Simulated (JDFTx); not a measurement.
**Geometry relaxation of Ti (part 2 of 2)**

The same run, continued: Ti (P6/mmm, 3 atoms in the cell); Kohn-Sham DFT of a periodic cell, r2SCAN, SG15-PBE-1.2, no spin polarisation (JDFTx 1.7.0 (patched build)); cutoff 1088.45 eV, 3×3×4 k-mesh, fermi-dirac of 0.05 eV. The structure derives from a Materials Project entry. The settings are looser than a standard set-up, so the numbers are not reference values.

Geometry of the input (Å; fractional positions):
```
4.5674  0.0000  0.0000
-2.2837  3.9555  0.0000
0.0000  0.0000  2.8262
Ti 0.6667  0.3333  0.5000
Ti 0.3333  0.6667  0.5000
Ti 0.0000  0.0000  0.0000
```

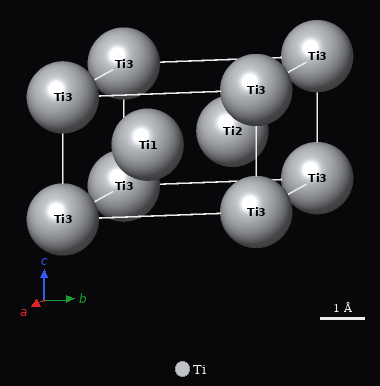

Figure 1. The geometry at step 3 of the log (spheres-only view of the cell of the calculation, seen slightly off an axis; atoms are numbered from 1 in the order of the input).

What the program printed, continued
```
-------------------------------------
     Etot =     -173.1018605290155392
       TS =        0.0007200556908510
-------------------------------------
        F =     -173.1025805847064021

LatticeMinimize: Iter:   2  F: -173.102580584706402  |grad|_K:  8.729e-04  alpha:  1.000e+00  linmin: -3.027e-01

-------- Electronic minimization -----------
Will mix electronic and kinetic density at each iteration.
	FillingsUpdate:  mu: +0.517638655  nElectrons: 36.000000
	FillingsUpdate:  mu: +0.515386840  nElectrons: 36.000000
SCF: Cycle:  0   F: -173.102532359748977   dF: -2.616e-04   |Residual|: 4.481e-02   |deigs|: 2.432e-05
	FillingsUpdate:  mu: +0.516132620  nElectrons: 36.000000
SCF: Cycle:  1   F: -173.102555594715227   dF: -2.323e-05   |Residual|: 2.243e-02   |deigs|: 1.323e-03
	FillingsUpdate:  mu: +0.516503235  nElectrons: 36.000000
[... 17 further cycles ...]
SCF: Cycle: 19   F: -173.102585865622132   dF: -4.455e-10   |Residual|: 8.997e-05   |deigs|: 1.610e-05
	FillingsUpdate:  mu: +0.516439373  nElectrons: 36.000000
SCF: Cycle: 20   F: -173.102585866197586   dF: -5.755e-10   |Residual|: 7.726e-05   |deigs|: 1.800e-05
SCF: Converged (|Delta E|<1.000000e-09 for 2 iters).

Setting wave functions to eigenvectors of Hamiltonian
# Lattice vectors:
R =
[      8.56801       -4.284            0  ]
[            0      7.42011            0  ]
[            0            0      5.37503  ]
unit cell volume = 341.721

# Strain tensor in Cartesian coordinates:
[  -0.00730832            0            0  ]
[            0  -0.00730832            0  ]
[            0            0   0.00640433  ]

# Stress tensor in Cartesian coordinates [Eh/a0^3]:
[   3.2826e-06            0            0  ]
[            0   3.2826e-06            0  ]
[            0            0  2.17046e-06  ]

# Ionic positions in lattice coordinates:
ion Ti   0.666666666666667   0.333333333333333   0.500000000000000 1
ion Ti   0.333333333333333   0.666666666666667   0.500000000000000 1
ion Ti   0.000000000000000   0.000000000000000   0.000000000000000 1

# Forces in Cartesian coordinates:
force Ti  -0.000000000000000   0.000000000000000   0.000000000000000 1
force Ti   0.000000000000000  -0.000000000000000   0.000000000000000 1
force Ti  -0.000000000000000   0.000000000000000  -0.000000000000000 1

# Energy components:
   Eewald =     -128.4389361526883420
       EH =       34.2559079232302039
     Eloc =     -106.4250556695782706
      Enl =      -16.4312531480395663
      Exc =      -21.4853478936229614
       KE =       65.4228076343532337
-------------------------------------
     Etot =     -173.1018773063456706
       TS =        0.0007085598519131
-------------------------------------
        F =     -173.1025858661975860

LatticeMinimize: Iter:   3  F: -173.102585866197586  |grad|_K:  2.498e-04  alpha:  1.000e+00  linmin:  5.119e-01

-------- Electronic minimization -----------
Will mix electronic and kinetic density at each iteration.
	FillingsUpdate:  mu: +0.516439373  nElectrons: 36.000000
	FillingsUpdate:  mu: +0.517223581  nElectrons: 36.000000
SCF: Cycle:  0   F: -173.102579140074624   dF: -8.115e-06   |Residual|: 1.499e-02   |deigs|: 9.315e-06
	FillingsUpdate:  mu: +0.516978454  nElectrons: 36.000000
SCF: Cycle:  1   F: -173.102584528782444   dF: -5.389e-06   |Residual|: 6.910e-03   |deigs|: 4.816e-04
	FillingsUpdate:  mu: +0.516823270  nElectrons: 36.000000
[... 8 further cycles ...]
SCF: Cycle: 10   F: -173.102586243629645   dF: -8.212e-10   |Residual|: 7.272e-05   |deigs|: 6.546e-06
	FillingsUpdate:  mu: +0.516906675  nElectrons: 36.000000
SCF: Cycle: 11   F: -173.102586243885014   dF: -2.554e-10   |Residual|: 2.408e-05   |deigs|: 5.733e-06
SCF: Converged (|Delta E|<1.000000e-09 for 2 iters).

Setting wave functions to eigenvectors of Hamiltonian
# Lattice vectors:
R =
[      8.56547     -4.28273            0  ]
[            0      7.41791            0  ]
[            0            0      5.37397  ]
unit cell volume = 341.45

# Strain tensor in Cartesian coordinates:
[  -0.00760278            0            0  ]
[            0  -0.00760278            0  ]
[            0            0   0.00620464  ]

# Stress tensor in Cartesian coordinates [Eh/a0^3]:
[  1.70586e-09            0            0  ]
[            0  1.70586e-09            0  ]
[            0            0  -6.1075e-07  ]

# Ionic positions in lattice coordinates:
ion Ti   0.666666666666667   0.333333333333333   0.500000000000000 1
ion Ti   0.333333333333333   0.666666666666667   0.500000000000000 1
ion Ti   0.000000000000000   0.000000000000000   0.000000000000000 1

# Forces in Cartesian coordinates:
force Ti  -0.000000000000000  -0.000000000000000   0.000000000000000 1
force Ti   0.000000000000000   0.000000000000000  -0.000000000000000 1
force Ti  -0.000000000000000  -0.000000000000000   0.000000000000000 1

# Energy components:
   Eewald =     -128.4726139294294285
       EH =       34.2407364456630461
     Eloc =     -106.3778201474256804
      Enl =      -16.4314867589541613
      Exc =      -21.4863433911346497
       KE =       65.4256485090389361
-------------------------------------
     Etot =     -173.1018792722419448
       TS =        0.0007069716430609
-------------------------------------
        F =     -173.1025862438850140

LatticeMinimize: Iter:   4  F: -173.102586243885014  |grad|_K:  2.975e-05  alpha:  1.000e+00  linmin:  4.240e-01

-------- Electronic minimization -----------
Will mix electronic and kinetic density at each iteration.
	FillingsUpdate:  mu: +0.516906675  nElectrons: 36.000000
	FillingsUpdate:  mu: +0.516858652  nElectrons: 36.000000
SCF: Cycle:  0   F: -173.102586216574053   dF: -1.726e-07   |Residual|: 8.229e-04   |deigs|: 6.395e-06
	FillingsUpdate:  mu: +0.516872508  nElectrons: 36.000000
SCF: Cycle:  1   F: -173.102586241083912   dF: -2.451e-08   |Residual|: 4.875e-04   |deigs|: 2.447e-05
	FillingsUpdate:  mu: +0.516880519  nElectrons: 36.000000
[... 2 further cycles ...]
SCF: Cycle:  4   F: -173.102586252322482   dF: -3.848e-10   |Residual|: 2.840e-05   |deigs|: 8.442e-06
	FillingsUpdate:  mu: +0.516881618  nElectrons: 36.000000
SCF: Cycle:  5   F: -173.102586252402546   dF: -8.006e-11   |Residual|: 1.171e-05   |deigs|: 5.672e-06
SCF: Converged (|Delta E|<1.000000e-09 for 2 iters).

Setting wave functions to eigenvectors of Hamiltonian
# Lattice vectors:
R =
[      8.56546     -4.28273            0  ]
[            0      7.41791            0  ]
[            0            0      5.37424  ]
unit cell volume = 341.467

# Strain tensor in Cartesian coordinates:
[   -0.0076034            0            0  ]
[            0   -0.0076034            0  ]
[            0            0   0.00625613  ]

# Stress tensor in Cartesian coordinates [Eh/a0^3]:
[ -5.86372e-09            0            0  ]
[            0 -5.86372e-09            0  ]
[            0            0 -1.04655e-07  ]

# Ionic positions in lattice coordinates:
ion Ti   0.666666666666667   0.333333333333333   0.500000000000000 1
ion Ti   0.333333333333333   0.666666666666667   0.500000000000000 1
ion Ti   0.000000000000000   0.000000000000000  -0.000000000000000 1

# Forces in Cartesian coordinates:
force Ti   0.000000000000000   0.000000000000000   0.000000000000000 1
force Ti   0.000000000000000  -0.000000000000000   0.000000000000000 1
force Ti  -0.000000000000000  -0.000000000000000   0.000000000000000 1

# Energy components:
   Eewald =     -128.4703569503775498
       EH =       34.2417960242160859
     Eloc =     -106.3810248722055434
      Enl =      -16.4314739219130672
      Exc =      -21.4862812096891425
       KE =       65.4254613124045221
-------------------------------------
     Etot =     -173.1018796175646912
       TS =        0.0007066348378605
-------------------------------------
        F =     -173.1025862524025456

LatticeMinimize: Iter:   5  F: -173.102586252402546  |grad|_K:  5.113e-06  alpha:  1.000e+00  linmin: -9.954e-01
LatticeMinimize: Converged (|Delta F|<1.000000e-06 for 2 iters).

Dumping 'run.eigStats' ...
	eMin: -1.677652 at state 0 ( [ +0.000000 +0.000000 +0.000000 ] spin 0 )
	HOMO: +0.515244 at state 7 ( [ +0.333333 +0.333333 +0.250000 ] spin 0 )
	mu  : +0.516882
	LUMO: +0.518334 at state 0 ( [ +0.000000 +0.000000 +0.000000 ] spin 0 )
	eMax: +0.657634 at state 2 ( [ +0.000000 +0.000000 +0.500000 ] spin 0 )
	HOMO-LUMO gap: +0.003090
	Optical gap  : +0.015669 at state 6 ( [ +0.333333 +0.333333 +0.000000 ] spin 0 )
Done!
```

Trajectory as extended XYZ (Å, eV, eV/Å), 6 frames, from step=0 to step=5
```
3
Lattice="4.5674 0.0000 0.0000 -2.2837 3.9555 0.0000 0.0000 0.0000 2.8262" Properties=species:S:1:pos:R:3:forces:R:3 step=0 energy=-4710.35539
Ti    2.2837    1.3185    1.4131    0.0000   0.0000   0.0000
Ti    0.0000    2.6370    1.4131    0.0000   0.0000   0.0000
Ti    0.0000    0.0000    0.0000    0.0000   0.0000   0.0000
3
Lattice="4.5609 0.0000 0.0000 -2.2804 3.9498 0.0000 0.0000 0.0000 2.8283" Properties=species:S:1:pos:R:3:forces:R:3 step=1 energy=-4710.35725
Ti    2.2804    1.3166    1.4141    0.0000   0.0000   0.0000
Ti    0.0000    2.6332    1.4141    0.0000   0.0000   0.0000
Ti    0.0000    0.0000    0.0000    0.0000   0.0000   0.0000
3
Lattice="4.5334 0.0000 0.0000 -2.2667 3.9260 0.0000 0.0000 0.0000 2.8387" Properties=species:S:1:pos:R:3:forces:R:3 step=2 energy=-4710.36118
Ti    2.2667    1.3087    1.4193    0.0000   0.0000   0.0000
Ti    0.0000    2.6173    1.4193    0.0000   0.0000   0.0000
Ti    0.0000    0.0000    0.0000    0.0000   0.0000   0.0000
3
Lattice="4.5340 0.0000 0.0000 -2.2670 3.9266 0.0000 0.0000 0.0000 2.8443" Properties=species:S:1:pos:R:3:forces:R:3 step=3 energy=-4710.36132
Ti    2.2670    1.3089    1.4222    0.0000   0.0000   0.0000
Ti    0.0000    2.6177    1.4222    0.0000   0.0000   0.0000
Ti    0.0000    0.0000    0.0000    0.0000   0.0000   0.0000
3
Lattice="4.5327 0.0000 0.0000 -2.2663 3.9254 0.0000 0.0000 0.0000 2.8438" Properties=species:S:1:pos:R:3:forces:R:3 step=4 energy=-4710.36133
Ti    2.2663    1.3085    1.4219    0.0000   0.0000   0.0000
Ti    0.0000    2.6169    1.4219    0.0000   0.0000   0.0000
Ti    0.0000    0.0000    0.0000    0.0000   0.0000   0.0000
3
Lattice="4.5326 0.0000 0.0000 -2.2663 3.9254 0.0000 0.0000 0.0000 2.8439" Properties=species:S:1:pos:R:3:forces:R:3 step=5 energy=-4710.36133
Ti    2.2663    1.3085    1.4220    0.0000   0.0000   0.0000
Ti    0.0000    2.6169    1.4220    0.0000   0.0000   0.0000
Ti    0.0000    0.0000    0.0000    0.0000   0.0000   0.0000
```

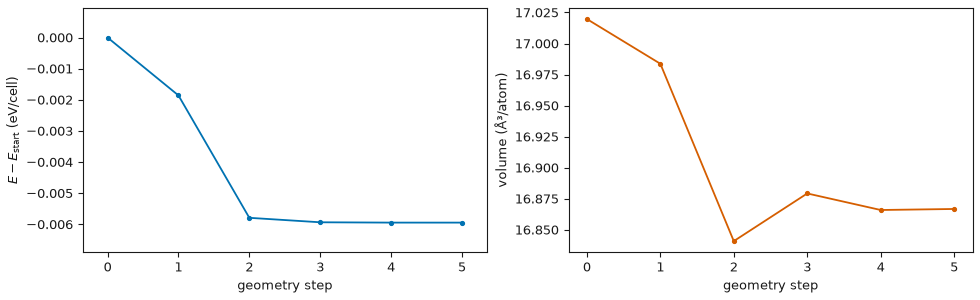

Figure 2. Progress of the relaxation, step by step (steps are counted from 0).

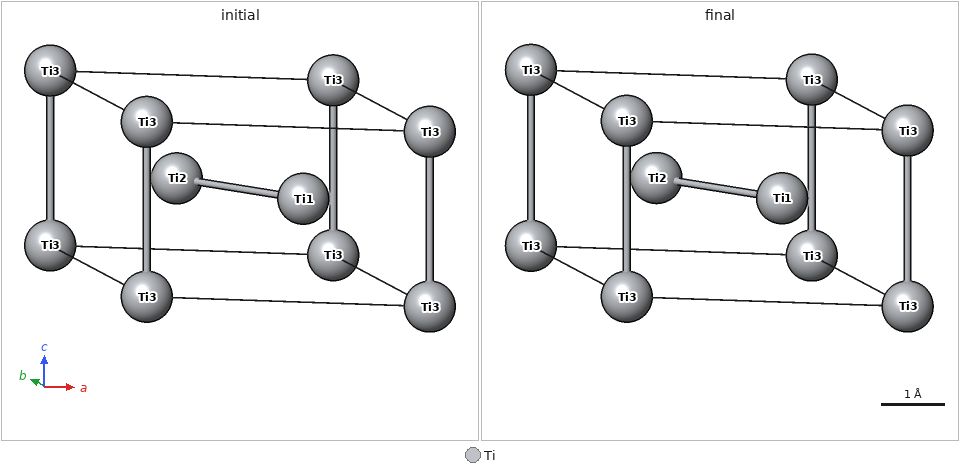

Figure 3. Before (left) and after (right) the relaxation, at one scale (ball-and-stick view of the cell of the calculation, seen slightly off an axis). The atoms keep their places relative to the cell (all moves are under 0.005 Å). The volume changes by −0.9 %, with a = b 4.567 → 4.533 Å (−0.8 %), c 2.826 → 2.844 Å (+0.6 %). Among the contacts that change: Ti1–Ti2 2.637 → 2.617 Å, Ti1–Ti1 2.826 → 2.844 Å. The space group stays P6/mmm (No. 191). After 5 geometry steps the energy has fallen by 5.9 meV per cell of the calculation. All forces vanish by symmetry, so only the cell relaxes. (Atoms are counted from 1 in the order of the input.)

Key numbers

```tsv
quantity	value
outcome	converged
space group (tolerance 0.01 Å)	P6/mmm (191)
electrons treated	36
free energy	−4710.3613 eV
Fermi energy	14.065 eV
gap on the k-point mesh	none (metallic)
pressure	0.00 GPa
final volume	50.60 Å³
largest force (length of the vector) at the end	under 0.001 eV/Å
final cell	a = 4.533 Å, b = 4.533 Å, c = 2.844 Å, α = 90.00°, β = 90.00°, γ = 120.00°
hardware	1 thread of AMD EPYC (Zen 5), 128 GiB of memory available, shared host
```

Remarks

The settings depart from the standard set-up of this series, which can bear on the numbers. Points of doubt noted for this run: coarse mesh; metagga forces on grid.
